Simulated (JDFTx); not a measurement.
Ta

```
Ta
1.0
     3.24556    0.00000    0.00000
     0.00000    3.22934    3.22934
     0.00000   -3.26178    3.26178
Ta
4
Direct
  0.00000 0.00000 0.00000
  0.50000 0.00000 0.50000
  0.00000 0.50000 0.50000
  0.50000 0.50000 0.00000
```

Space group Fmmm; changed on purpose from its base cell (relaxed cell strained by -0.01 in Voigt component 4).

All numbers below come from JDFTx 1.7.0 (patched build), Kohn-Sham DFT of a periodic cell, LDA, PseudoDojo-SR-LDA-0.4.1-standard.

**What will maps of the valence pseudo-density and electron localisation function show?**

Ta–Ta (2.80 Å): ρ at the midpoint is about 0.33 e/Å³; the ELF is about 0.25 at the midpoint: no localised pair shows between them.

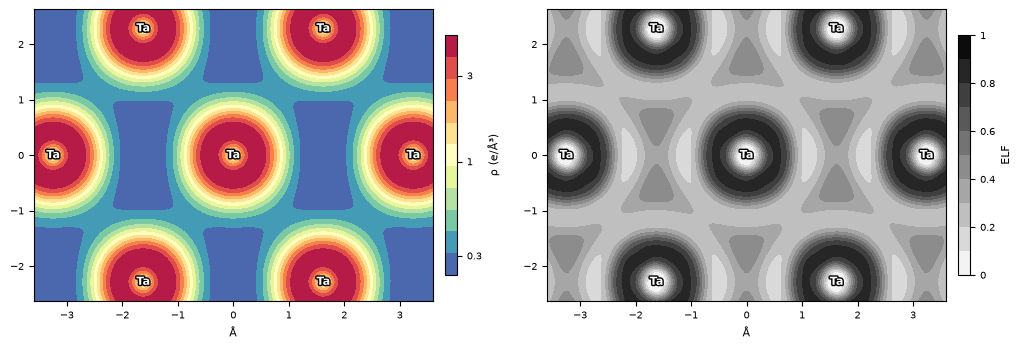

Computed valence pseudo-density and electron localisation function on the (001) plane of the conventional cell, in this order. 

The LDA relaxation behind this took 86 s of wall time on one thread of Arm Neoverse V1. Command: `jdftx -c 1 -i Ta.in -o Ta.out`. The host was shared, so the time is rough.
